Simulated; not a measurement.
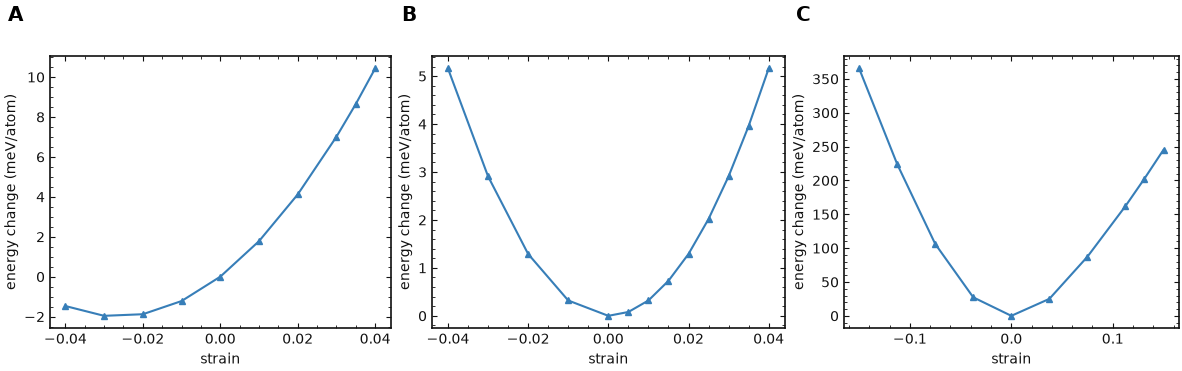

Each panel shows the energy change against strain for one of these solids: Ca, Fm-3m (No. 225), 43.6 Å³/atom, strain pattern [1, 0, 0, 0, 0, 0]; Cr, Im-3m (No. 229), 12.0 Å³/atom, strain pattern [0, 0, 0, 1, 0, 0]; Hf, P6_3/mmc (No. 194), 22.4 Å³/atom, strain pattern [1, -1, 0, 0, 0, 0].

Calculation: homogeneous strain of a crystal along one Voigt pattern with engineering shear, fractional coordinates fixed, by plane-wave density functional theory with PAW datasets, free energies less that of the undisturbed cell, pressure positive in compression; scalar-relativistic. Level: PBE, no spin polarisation.

### Which panel belongs to which solid?

A is Ca (energy change from −1.96 meV/atom to 10.43 meV/atom); B is Cr (energy change from 0.00 meV/atom to 5.16 meV/atom); C is Hf (energy change from 0 meV/atom to 365 meV/atom).

For Ca, limits of the calculation: reference crystal is not relaxed.

For Cr, limits of the calculation: no spin polarisation, a magnetic state may lie lower; reference crystal is not relaxed.

For Hf, limits of the calculation: reference crystal is not relaxed.

Timing: 29 of the runs behind this (PBE single point) needed 2.2 to 52 s of wall time each (median 12 s), on one thread of Arm Neoverse V1 or Arm Neoverse V2. Launch command: `dft run input.yaml --threads 1 --pin off --max-ram 2560MiB --backend cpu --events-out ev --progress --plain --runs-dir out`. The hosts were shared, and the program was a development build.
